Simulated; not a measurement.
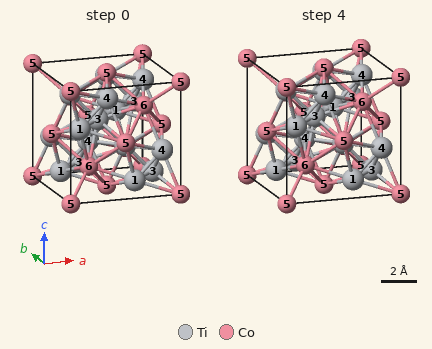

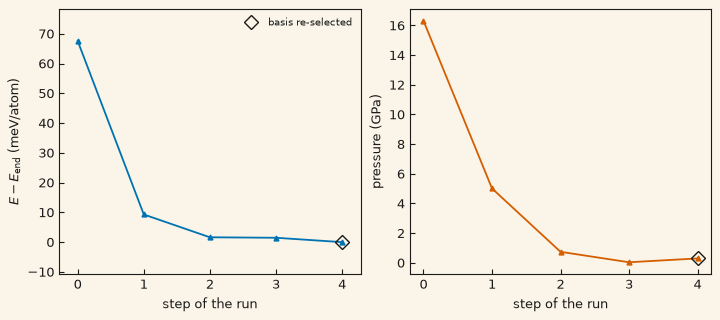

First and last geometry of a relaxation of solid Ti$_{2}$Co (set up in Fd-3m) (coarse preliminary run), with the history of the run. The picture is a ball-and-stick view of the conventional cell (4 times the calculation's cell), seen slightly off an axis. Lengths and directions refer to the drawn axes.

Method: DFT PBEsol, scalar-relativistic, plane waves, PAW.

Input
```yaml
crystal:
  lattice:
    - [0.0, 3.365, 3.365]
    - [3.365, 0.0, 3.365]
    - [3.365, 3.365, 0.0]
  atoms:
    - { symbol: Ti, position: [0.625, 0.625, 0.625] }
    - { symbol: Ti, position: [0.125, 0.625, 0.625] }
    - { symbol: Ti, position: [0.625, 0.625, 0.125] }
    - { symbol: Ti, position: [0.625, 0.125, 0.625] }
    - { symbol: Co, position: [0.0, 0.0, 0.0], spin: 0.65 }
    - { symbol: Co, position: [0.25, 0.25, 0.25], spin: 0.65 }
basis:
  ecutwfc: 420
kpoints:
  mp_grid: { grid: [6, 6, 6] }
hamiltonian:
  xc: pbesol
scf:
  occupations: { method: gaussian, width: 0.1 }
output:
  forces: true
  stress: true
  eigenvalues: true
  populations: true
magnetization:
  spin_polarized: true
relax:
  adjacent_minimum: "off"
  f_tol: 0.05
  max_steps: 80
  cell: { stress_tol: 0.5 }
```

Launched with:
```bash
dft run input.yaml --threads 2 --pin off --max-ram 5120MiB --backend cpu --events-out ev --progress --plain --runs-dir out
```

Did the run converge, and what did it change?

It converged. Over 3 accepted moves (4 points after the start) the energy falls by 67.6 meV per atom. All forces vanish by symmetry, so only the cell relaxes. The pressure goes from 16.31 to 0.30 GPa. The SCF was repeated once at an unchanged geometry on a basis and grid sized afresh for the cell, which shifted the energy by 1.5 meV per atom at most. No atom moves by more than 0.005 Å relative to the cell. The volume changes by +11.3 %, with a = b = c 6.730 → 6.975 Å (+3.6 %). Near-neighbour distances that change, for instance: Co5–Co6 2.914 → 3.020 Å, Ti1–Co5 2.790 → 2.892 Å, Ti1–Ti2 2.379 → 2.466 Å. The space group stays Fd-3m (No. 227).
